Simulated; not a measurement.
Given this structure:

```
Ir
1.0
     3.75207    0.00000    0.00000
     0.00000    3.75207    0.00000
     0.00000    0.00000    3.75207
Ir
4
Cartesian
  0.0000 0.0000 0.0000
  0.0000 1.8760 1.8760
  1.8760 0.0000 1.8760
  1.8760 1.8760 0.0000
```

> Interpret the file: composition, symmetry and coordination.

The element is iridium. The lattice is face-centred cubic and the space group Fm-3m (No. 225). Its structure type: face-centred cubic (Cu type). The cell holds four atoms. The neighbours of Ir are twelve Ir in a cuboctahedral arrangement at 2.65 Å. The bonds build a three-dimensional framework.

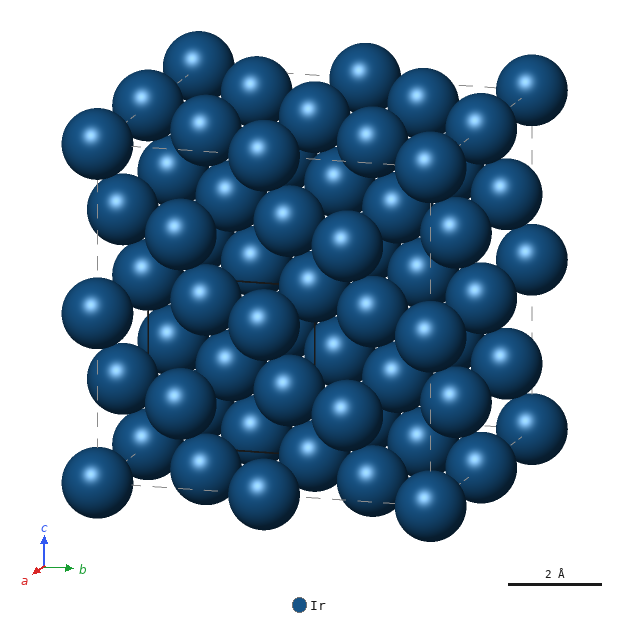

Crystal structure, spheres-only style, seen slightly off an axis. A block of 2×2×2 cells is shown, with one conventional unit cell in solid outline.

The structure was taken from a structure based on an entry of the Crystallography Open Database. The cell was then strained or its atoms displaced on purpose. It went into a calculation with the program.

At this level of theory the cell isn't at rest (compressed, at 28 GPa), so its distances can differ from those at equilibrium, the more so the softer the solid.

A run of the PBEsol single point behind this took 1.5 s (wall time) on one thread of Arm Neoverse V2, with a peak memory of 0.28 GiB. The command was `dft run input.yaml --threads 1 --pin off --max-ram 2560MiB --backend cpu --events-out ev --progress --plain --runs-dir out`. The host was shared, and the program was a development build.
